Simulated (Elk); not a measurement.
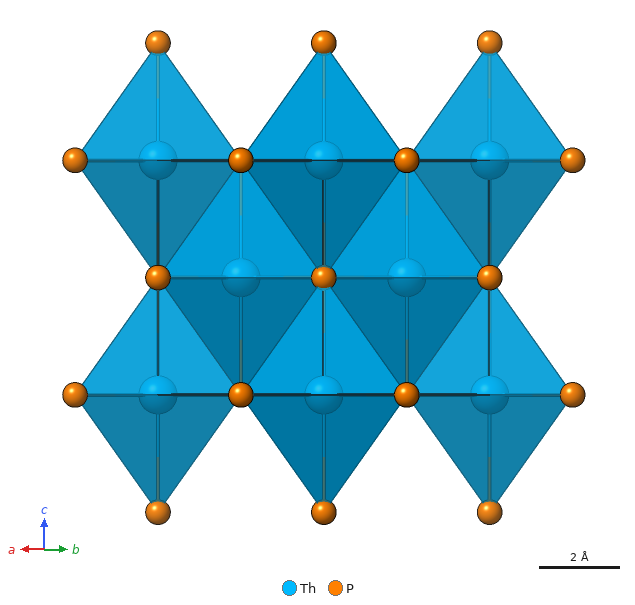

We look at a polyhedral model of the crystal along [110]. The edges of the conventional unit cell are marked. Some atoms of the next cells are drawn as well.

Size of the cell: a = 5.885 Å, b = 5.885 Å, c = 5.885 Å, α = 90.00°, β = 90.00°, γ = 90.00°.

Connected in the drawing: P–Th up to 3.71 Å (cut-off distances).

The composition is ThP.

State the lattice type.

Answer. Face-centred cubic.

What is the coordination of P?

Answer. Each P has six Th in an octahedral arrangement at about 2.9 Å.

What are the neighbours of Th?

Answer. Each Th has six P in an octahedral arrangement at about 2.9 Å.

How do the bonded atoms link up through the crystal?

Answer. The bonds build a three-dimensional framework.

State the type of polyhedra and their mode of sharing.

Answer. The polyhedra are ThP6 octahedra; they share corners and edges.

Provenance: a structure as deposited in the Crystallography Open Database. The cell was then strained or its atoms displaced on purpose. Elk was used for an electronic-structure calculation on it.

The Elk run behind this (2 atoms in its input) took 31 s of wall time on one thread (processor not recorded).
